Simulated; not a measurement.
System: ZrS₂, space group P-3m1 (No. 164).

The given structure:
```xyz
6
Lattice="-3.6300 0.0000 0.0000 -1.8150 -3.1437 0.0000 0.0000 0.0000 11.7000" Properties=species:S:1:pos:R:3 pbc="T T T"
Zr    0.0000    0.0000    8.7750
Zr    0.0000    0.0000    2.9250
S    -1.8150   -1.0479   10.2328
S    -1.8150   -1.0479    4.3828
S    -3.6300   -2.0958    1.4672
S    -3.6300   -2.0958    7.3172
```

How it was computed, with an electronic-structure code: rigid slide of a crystal across a plane by tilting cell vector c, one fault a cell, unrelaxed, by plane-wave density functional theory with PAW datasets, free energies less that of the undisturbed cell; scalar-relativistic. Level: PBE, no spin polarisation.

```csv
setting,value
wave cutoff,420 eV
k mesh,8×8×3
occupations,Gaussian
smearing width,0.05 eV
k shift,"(0, 0, 0) (mesh steps)"
start,as given
height of the cut,0 (fraction of cell vector c)
slip vector,"(1, 0) (multiples of cell vectors a and b)"
```

The points at slip 0.6, 0.7, 0.8 and 0.9 follow from computed ones by symmetry.

Predict the fault energy, shear traction and gap on the k mesh against slip. The slip takes the values 0.0, 0.1, 0.2, 0.3, 0.4, 0.5, 0.6, 0.7, 0.8, 0.9.

The highest fault energy among the points, the barrier to rigid slip along this vector, is 102 mJ/m² at slip 0.5; no local minimum, hence no metastable fault, shows among the points. The shear traction goes from 0.00 GPa at slip 0.0 to −0.50 GPa at 0.9, not monotonically, with a high of 0.85 GPa at 0.3 and a low of −0.85 GPa at 0.7. The gap on the k mesh stays open and runs from 0.808 eV at slip 0.0 to 0.777 eV at 0.9, with its least value, 0.542 eV, at 0.5. The spacing at cut is 2.93 Å.

```
slip (fraction of the slip vector)  fault energy (mJ/m²)  shear traction (GPa)  gap on the k mesh (eV)
                               0.0                   0.0                  0.00                   0.808
                               0.1                   9.3                  0.50                   0.777
                               0.2                  34.0                  0.82                   0.698
                               0.3                  65.4                  0.85                   0.613
                               0.4                  91.5                  0.54                   0.553
                               0.5                 101.5                  0.00                   0.542
                               0.6                  91.5                 -0.54                   0.553
                               0.7                  65.4                 -0.85                   0.613
                               0.8                  34.0                 -0.82                   0.698
                               0.9                   9.3                 -0.50                   0.777
```

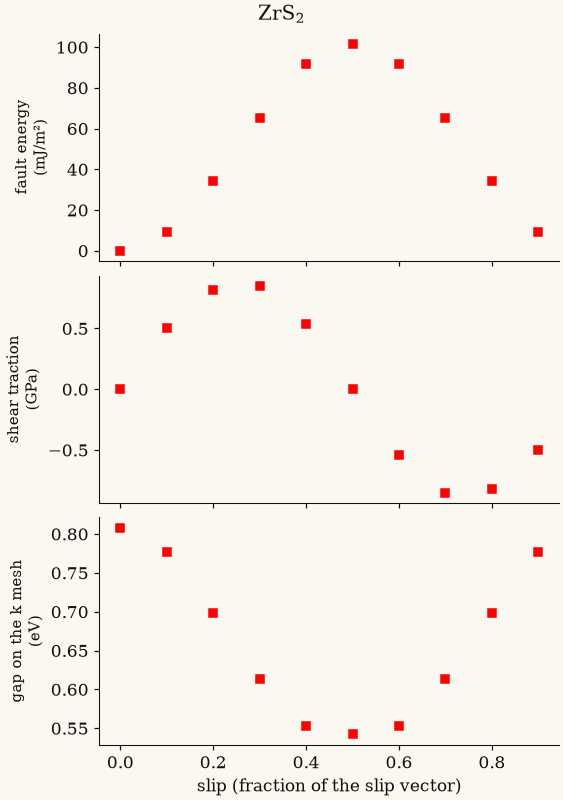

Note: odd k mesh can miss points on the zone edge; reference crystal is not relaxed.

Timing: 6 of the runs behind this (PBE single point; inputs of 6 atoms) took 14 to 50 s of wall time each (median 43 s), on 2 threads of Intel Xeon at 2.5 GHz (Skylake/Cascade Lake). Launch command: `dft run input.yaml --threads 2 --pin off --max-ram 5120MiB --backend cpu --events-out ev --progress --plain --runs-dir out`. The hosts were shared, and the program was a development build.
